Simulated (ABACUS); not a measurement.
## Run report: CdTe, geometry relaxation (part 2 of 2)

Continued. System: CdTe (2 atoms in the cell). Method: Kohn-Sham DFT of a periodic cell, TM, SG15 ONCV 1.2 PBE, no spin polarisation (ABACUS 3.10.1); cutoff 1619.08 eV, 4×4×4 k-mesh, fermi-dirac of 0.05 eV. The structure derives from an entry of the Crystallography Open Database.

Geometry of the input (Å; fractional positions):
```
-3.2050  0.0000  3.2050
0.0000  3.2050  3.2050
-3.2050  3.2050  0.0000
Te 0.2500  0.2500  0.2500
Cd 0.0000  0.0000  0.0000
```

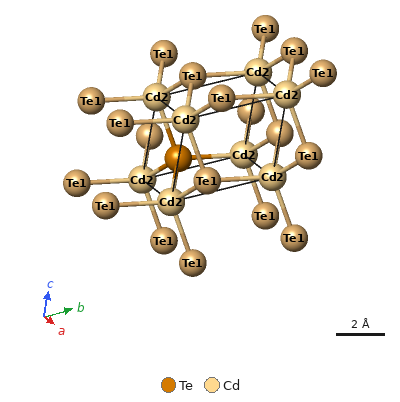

**Figure 1.** The geometry at step 1 of the log (ball-and-stick view of the cell of the calculation, seen slightly off an axis; neighbours outside the cell are drawn fainter; atoms are numbered from 1 in the order of the input).

### The program's output, continued
```
 PW ALGORITHM --------------- ION=   1  ELEC=   3--------------------------------

 Density error is 0.000717134063018
                          Error Threshold = 2.77704833833e-05
----------------------------------------------------------
     Energy           Rydberg                 eV
----------------------------------------------------------
 E_KohnSham     -485.0768546570      -6599.8091912525
 E_Harris       -485.1452461654      -6600.7397054621
 E_Fermi        0.6998845828         9.5224182678
----------------------------------------------------------

 PW ALGORITHM --------------- ION=   1  ELEC=   4--------------------------------

 Density error is 5.14142121987e-05
                          Error Threshold = 1.99203906394e-06
----------------------------------------------------------
     Energy           Rydberg                 eV
----------------------------------------------------------
 E_KohnSham     -485.0772423714      -6599.8144663775
 E_Harris       -485.1466529163      -6600.7588452895
 E_Fermi        0.6975128531         9.4901492307
----------------------------------------------------------

 PW ALGORITHM --------------- ION=   1  ELEC=   5--------------------------------

 Density error is 3.12999497536e-06
                          Error Threshold = 1.42817256107e-07
----------------------------------------------------------
     Energy           Rydberg                 eV
----------------------------------------------------------
 E_KohnSham     -485.0772504766      -6599.8145766548
 E_Harris       -485.0583126796      -6599.5569147077
 E_Fermi        0.6964911875         9.4762487564
----------------------------------------------------------

 PW ALGORITHM --------------- ION=   1  ELEC=   6--------------------------------

 Density error is 1.38651921934e-07
                          Error Threshold = 8.69443048711e-09
----------------------------------------------------------
     Energy           Rydberg                 eV
----------------------------------------------------------
 E_KohnSham     -485.0772529864      -6599.8146108026
 E_Harris       -485.0717738985      -6599.7400639873
 E_Fermi        0.6966063745         9.4778159566
----------------------------------------------------------

 PW ALGORITHM --------------- ION=   1  ELEC=   7--------------------------------

 Density error is 7.05993010825e-09
                          Error Threshold = 3.85144227593e-10
----------------------------------------------------------
     Energy           Rydberg                 eV
----------------------------------------------------------
 E_KohnSham     -485.0772530479      -6599.8146116390
 E_KS(sigma->0) -485.0772529511      -6599.8146103223
 E_Harris       -485.0780368357      -6599.8252756199
 E_band         -54.1480634486       -736.7221985664
 E_one_elec     -303.3544942619      -4127.3496358708
 E_Hartree      154.5873722609       2103.2691015948
 E_xc           -45.6417124764       -620.9873561572
 E_Ewald        -290.6684183768      -3954.7467185724
 E_entropy(-TS) -0.0000001936        -0.0000026335
 E_descf        0.0000000000         0.0000000000
 E_exx          0.0000000000         0.0000000000
 E_Fermi        0.6966662924         9.4786311810
----------------------------------------------------------

 charge density convergence is achieved
 final etot is -6599.8146116 eV
 EFERMI = 9.478631181 eV

 STATE ENERGY(eV) AND OCCUPATIONS    NSPIN == 1
[... levels at 2 further k points ...]

------------------------------------------------------------------------------------------
 TOTAL-FORCE (eV/Angstrom)
------------------------------------------------------------------------------------------
                       Te1         0.0000000000         0.0000000000         0.0000000000
                       Cd1         0.0000000000         0.0000000000         0.0000000000
------------------------------------------------------------------------------------------

----------------------------------------------------------------
 TOTAL-STRESS (KBAR)
----------------------------------------------------------------
        21.4663943709         0.0000000000         0.0000000000
         0.0000000000        21.4663943709         0.0000000000
         0.0000000000         0.0000000000        21.4663943709
----------------------------------------------------------------
 TOTAL-PRESSURE: 21.466394 KBAR

 Largest gradient in force is 0.000000 eV/A.
 Threshold is 0.020000 eV/A.

 Largest gradient in stress is 21.466394 kbar.
 Threshold is 1.000000 kbar.

 Relaxation is not converged yet!
DIRECT COORDINATES
    atom                   x                   y                   z     mag                  vx                  vy                  vz
taud_Te1            0.2500000000        0.2500000000        0.2500000000  0.0000        0.0000000000        0.0000000000        0.0000000000
taud_Cd1            0.0000000000        0.0000000000        0.0000000000  0.0000        0.0000000000        0.0000000000        0.0000000000

                          Volume (Bohr^3) = 474.387467
                             Volume (A^3) = 70.296886

 Lattice vectors: (Cartesian coordinate: in unit of a_0)
            -0.511027           +0.000000           +0.511027
            +0.000000           +0.511027           +0.511027
            -0.511027           +0.511027           +0.000000
 Reciprocal vectors: (Cartesian coordinate: in unit of 2 pi/a_0)
            -0.978421           -0.978421           +0.978421
            +0.978421           +0.978421           +0.978421
            -0.978421           +0.978421           -0.978421

 -------------------------------------------
 STEP OF RELAXATION : 2
 -------------------------------------------

[... set-up of the moved cell ...]

 PW ALGORITHM --------------- ION=   2  ELEC=   1--------------------------------
 Notice: Threshold on eigenvalues was too large.
 hsover_error=0.360000 > DRHO=0.001168
 Origin diag ethr = 0.010000
 New diag ethr = 0.000003

 Density error is 0.000292511682
                          Error Threshold = 0.000003243252
----------------------------------------------------------
     Energy           Rydberg                 eV
----------------------------------------------------------
 E_KohnSham     -485.0747654044      -6599.7807655124
 E_Harris       -485.3139821280      -6603.0354760103
 E_Fermi        0.6162183658         8.3840809869
----------------------------------------------------------

[... 5 further cycles ...]
 PW ALGORITHM --------------- ION=   2  ELEC=   7--------------------------------

 Density error is 0.000000000711
                          Error Threshold = 0.000000000134
----------------------------------------------------------
     Energy           Rydberg                 eV
----------------------------------------------------------
 E_KohnSham     -485.0784958427      -6599.8315207296
 E_KS(sigma->0) -485.0784953074      -6599.8315134464
 E_Harris       -485.0784275169      -6599.8305911094
 E_band         -56.3325874791       -766.4441727998
 E_one_elec     -313.7610658333      -4268.9383058856
 E_Hartree      158.6604233182       2158.6858042192
 E_xc           -45.5817250149       -620.1711848714
 E_Ewald        -284.3961272421      -3869.4078196254
 E_entropy(-TS) -0.0000010706        -0.0000145664
 E_descf        0.0000000000         0.0000000000
 E_exx          0.0000000000         0.0000000000
 E_Fermi        0.6164163278         8.3867743979
----------------------------------------------------------

 charge density convergence is achieved
 final etot is -6599.83152072958 eV
 EFERMI = 8.38677439794 eV

 STATE ENERGY(eV) AND OCCUPATIONS    NSPIN == 1
[... levels at 2 further k points ...]

------------------------------------------------------------------------------------------
 TOTAL-FORCE (eV/Angstrom)
------------------------------------------------------------------------------------------
                       Te1         0.0000000000         0.0000000000         0.0000000000
                       Cd1         0.0000000000         0.0000000000         0.0000000000
------------------------------------------------------------------------------------------

----------------------------------------------------------------
 TOTAL-STRESS (KBAR)
----------------------------------------------------------------
        -7.6717976318         0.0000000000        -0.0000000000
         0.0000000000        -7.6717976318         0.0000000000
        -0.0000000000        -0.0000000000        -7.6717976318
----------------------------------------------------------------
 TOTAL-PRESSURE: -7.671798 KBAR

 Largest gradient in force is 0.000000 eV/A.
 Threshold is 0.020000 eV/A.

 Largest gradient in stress is 7.671798 kbar.
 Threshold is 1.000000 kbar.

 Relaxation is not converged yet!
DIRECT COORDINATES
    atom                   x                   y                   z     mag                  vx                  vy                  vz
taud_Te1            0.2500000000        0.2500000000        0.2500000000  0.0000        0.0000000000        0.0000000000        0.0000000000
taud_Cd1            0.0000000000        0.0000000000        0.0000000000  0.0000        0.0000000000        0.0000000000        0.0000000000

                          Volume (Bohr^3) = 465.422574
                             Volume (A^3) = 68.968427

 Lattice vectors: (Cartesian coordinate: in unit of a_0)
            -0.507788           +0.000000           +0.507788
            +0.000000           +0.507788           +0.507788
            -0.507788           +0.507788           +0.000000
 Reciprocal vectors: (Cartesian coordinate: in unit of 2 pi/a_0)
            -0.984663           -0.984663           +0.984663
            +0.984663           +0.984663           +0.984663
            -0.984663           +0.984663           -0.984663

 -------------------------------------------
 STEP OF RELAXATION : 3
 -------------------------------------------

[... set-up of the moved cell ...]

 PW ALGORITHM --------------- ION=   3  ELEC=   1--------------------------------
 Notice: Threshold on eigenvalues was too large.
 hsover_error=0.360000 > DRHO=0.000234
 Origin diag ethr = 0.010000
 New diag ethr = 0.000001

 Density error is 0.000133843250
                          Error Threshold = 0.000000649929
----------------------------------------------------------
     Energy           Rydberg                 eV
----------------------------------------------------------
 E_KohnSham     -485.0784379369      -6599.8307328810
 E_Harris       -484.8780110890      -6597.1037857181
 E_Fermi        0.6392164994         8.6969866481
----------------------------------------------------------

[... 3 further cycles ...]
 PW ALGORITHM --------------- ION=   3  ELEC=   5--------------------------------

 Density error is 0.000000007894
                          Error Threshold = 0.000000000220
----------------------------------------------------------
     Energy           Rydberg                 eV
----------------------------------------------------------
 E_KohnSham     -485.0787354665      -6599.8347809785
 E_KS(sigma->0) -485.0787351388      -6599.8347765198
 E_Harris       -485.0785504654      -6599.8322639095
 E_band         -55.7081121124       -757.9477495516
 E_one_elec     -310.7451755539      -4227.9050135430
 E_Hartree      157.4756767044       2142.5664995854
 E_xc           -45.5987118164       -620.4023021632
 E_Ewald        -286.2105241451      -3894.0939559404
 E_entropy(-TS) -0.0000006554        -0.0000089172
 E_descf        0.0000000000         0.0000000000
 E_exx          0.0000000000         0.0000000000
 E_Fermi        0.6392102723         8.6969019230
----------------------------------------------------------

 charge density convergence is achieved
 final etot is -6599.83478097845 eV
 EFERMI = 8.69690192300 eV

 STATE ENERGY(eV) AND OCCUPATIONS    NSPIN == 1
 1/2 kpoint (Cartesian) = 0.00000 0.00000 0.00000 (9721 pws)
       1     -93.981776       0.031250
       2     -55.079081       0.031250
       3     -55.079081       0.031250
       4     -55.079081       0.031250
       5     -27.417067       0.031250
       6     -27.417067       0.031250
       7     -27.417067       0.031250
       8     -27.408845       0.031250
       9     -27.408845       0.031250
      10      -2.810315       0.031250
      11       0.033965       0.031250
      12       0.033965       0.031250
      13       0.033965       0.031250
      14       0.275583       0.031250
      15       0.275583       0.031250
      16       8.235400       0.031247
      17       8.235400       0.031247
      18       8.235400       0.031247
      19       9.103384       0.000009
      20      13.000615       0.000000
      21      13.000615       0.000000
      22      13.000615       0.000000

 2/2 kpoint (Cartesian) = -0.24617 0.24617 0.24617 (9729 pws)
       1     -93.981776       0.250000
       2     -55.079116       0.250000
       3     -55.079086       0.250000
       4     -55.079086       0.250000
       5     -27.417114       0.250000
       6     -27.416932       0.250000
       7     -27.416932       0.250000
       8     -27.408783       0.250000
       9     -27.408783       0.250000
      10      -2.618411       0.250000
      11       0.068418       0.250000
      12       0.068418       0.250000
      13       0.229275       0.250000
      14       0.275899       0.250000
      15       0.275899       0.250000
      16       5.606609       0.250000
      17       7.829874       0.250000
      18       7.829874       0.250000
      19      10.318449       0.000000
      20      13.469793       0.000000
      21      13.514281       0.000000
      22      13.514281       0.000000

------------------------------------------------------------------------------------------
 TOTAL-FORCE (eV/Angstrom)
------------------------------------------------------------------------------------------
                       Te1         0.0000000000         0.0000000000         0.0000000000
                       Cd1         0.0000000000         0.0000000000         0.0000000000
------------------------------------------------------------------------------------------

----------------------------------------------------------------
 TOTAL-STRESS (KBAR)
----------------------------------------------------------------
        -0.0240196976        -0.0000000000         0.0000000000
        -0.0000000000        -0.0240196976        -0.0000000000
        -0.0000000000        -0.0000000000        -0.0240196976
----------------------------------------------------------------
 TOTAL-PRESSURE: -0.024020 KBAR

 Largest gradient in force is 0.000000 eV/A.
 Threshold is 0.020000 eV/A.

 Largest gradient in stress is 0.024020 kbar.
 Threshold is 1.000000 kbar.

 Relaxation is converged!

 --------------------------------------------
 !FINAL_ETOT_IS -6599.8347809784527271 eV
 --------------------------------------------
```

### Trajectory as extended XYZ (Å, eV, eV/Å), 3 frames, from step=0 to step=2
```
2
Lattice="-3.2050 0.0000 3.2050 0.0000 3.2050 3.2050 -3.2050 3.2050 0.0000" Properties=species:S:1:pos:R:3:forces:R:3 step=0 energy=-6599.81461 pressure_GPa=2.15
Te   -1.6025    1.6025    1.6025    0.0000   0.0000   0.0000
Cd    0.0000    0.0000    0.0000    0.0000   0.0000   0.0000
2
Lattice="-3.2757 0.0000 3.2757 0.0000 3.2757 3.2757 -3.2757 3.2757 0.0000" Properties=species:S:1:pos:R:3:forces:R:3 step=1 energy=-6599.83152 pressure_GPa=-0.77
Te   -1.6378    1.6378    1.6378    0.0000   0.0000   0.0000
Cd    0.0000    0.0000    0.0000    0.0000   0.0000   0.0000
2
Lattice="-3.2549 0.0000 3.2549 0.0000 3.2549 3.2549 -3.2549 3.2549 0.0000" Properties=species:S:1:pos:R:3:forces:R:3 step=2 energy=-6599.83478 pressure_GPa=-0.00
Te   -1.6275    1.6275    1.6275    0.0000   0.0000   0.0000
Cd    0.0000    0.0000    0.0000    0.0000   0.0000   0.0000
```

### Summary

- outcome: converged
- space group (tolerance 0.01 Å): F-43m (216)
- electrons treated: 36
- free energy: −6599.8348 eV
- Fermi energy: 8.697 eV
- gap on the k-point mesh: 0.87 eV
- pressure: 0.00 GPa
- final volume: 68.97 Å³
- largest force (length of the vector) at the end: under 0.001 eV/Å
- final cell: a = 4.603 Å, b = 4.603 Å, c = 4.603 Å, α = 60.00°, β = 60.00°, γ = 60.00°
- hardware: 4 threads of Intel Xeon @ 2.50GHz (Skylake/Cascade Lake), 16 GiB of memory available, shared host
